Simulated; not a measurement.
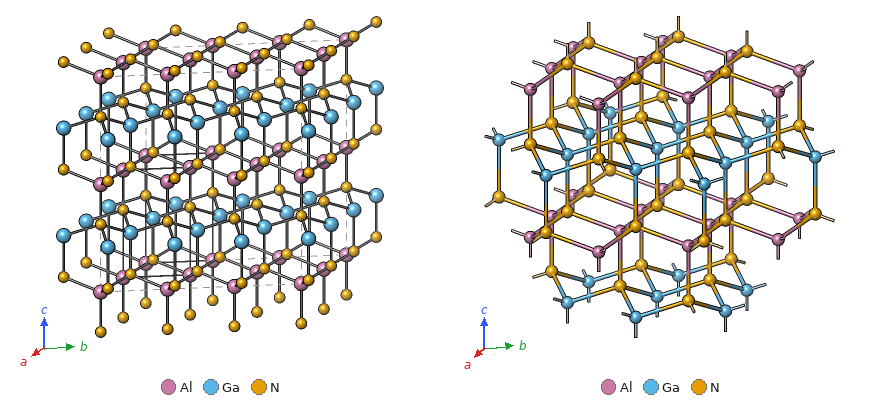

Left: the structure. Right: its underlying net. Nodes are coloured by element. Edges to nodes outside the piece are drawn as stubs.

System AlGaN₂ (space group P3m1, No. 156); source of the atomic positions: the end point of a relaxation with the program, DFT PBE, scalar-relativistic, plane waves, PAW.

Bonds are taken as Al–N below 2.2 Å and Ga–N below 2.2 Å; no other contact counts. The graph is simplified in the usual way: terminal and isolated atoms are pruned, two-connected atoms become edges.

The result is a uninodal 4-connected, three-periodic net: Al, Ga and N are 4-connected nodes. It is the lon net, known from lonsdaleite, wurtzite and tridymite. It is a single net, without interpenetration.

```tsv
node	links	point symbol	coordination sequence
Al, Ga and N	4	6^6	4 12 25 44 67
```

Timing: a run of the PBE cell relaxation behind this (4 atoms in its input) took 36 s of wall time on one thread of Intel Xeon Platinum 8375C (Ice Lake). The host was shared with other jobs. The program was a development build.
